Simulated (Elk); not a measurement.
Program: Elk.

```
tasks
  0
  21
  10

xctype
  100 208 12

rgkmax
  8.0

gmaxvr
  16.0

lmaxapw
  10

lmaxo
  7

lmaxi
  3

nrmtscf
  2.0

nempty
  8

epspot
  1e-06

epsengy
  0.001

maxscl
  150

hmaxvr
  6.0

lradstp
  4

swidth
  0.0005

tforce
  .false.

sppath
  './'

avec
  0.00000000000 4.65118291054 4.65118291054
  4.65118291054 0.00000000000 4.65118291054
  4.65118291054 4.65118291054 0.00000000000

atoms
  2
  'Pa.in'
  1
  0.500000000000 0.500000000000 0.500000000000   0.000 0.000 0.000
  'O.in'
  1
  0.000000000000 0.000000000000 0.000000000000   0.000 0.000 0.000

ngridk
  10 10 10

wplot
  120 100 1
  -0.55 0.3

plot1d
  8 30
  0.0000000000 0.0000000000 0.0000000000
  0.5000000000 0.0000000000 0.5000000000
  0.6250000000 0.2500000000 0.6250000000
  0.3750000000 0.3750000000 0.7500000000
  0.0000000000 0.0000000000 0.0000000000
  0.5000000000 0.5000000000 0.5000000000
  0.5000000000 0.2500000000 0.7500000000
  0.5000000000 0.0000000000 0.5000000000
```

The run: PaO (Fm-3m, 2 atoms in the cell), by DFT, TB-mBJ exchange potential with LDA correlation, all-electron APW+lo, Dirac cores, scalar-relativistic bands in Elk; R·Gmax 8, smearing of 0.014 eV, 10×10×10 k-mesh.

**Will this run converge, and how?**

It did not converge: it stopped after 150 loops. The potential change stalls around 0.2 from about step 38 on.

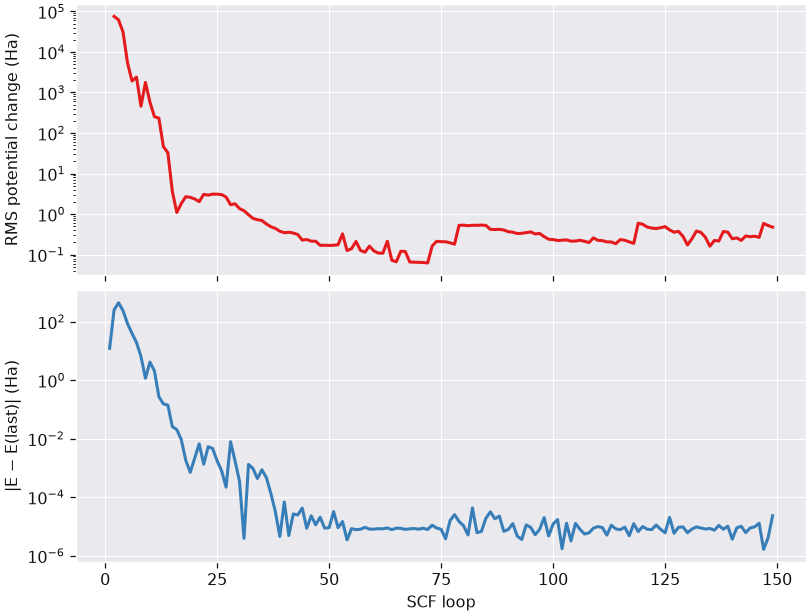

SCF loops of a calculation: RMS potential change, distance of the total energy from its last value. The target for the potential change is 10⁻⁶ Ha, and the program also tests an averaged energy change.

Timing: the Elk run behind this (2 atoms in its input) lasted 10 min of wall time on one thread (processor not recorded).
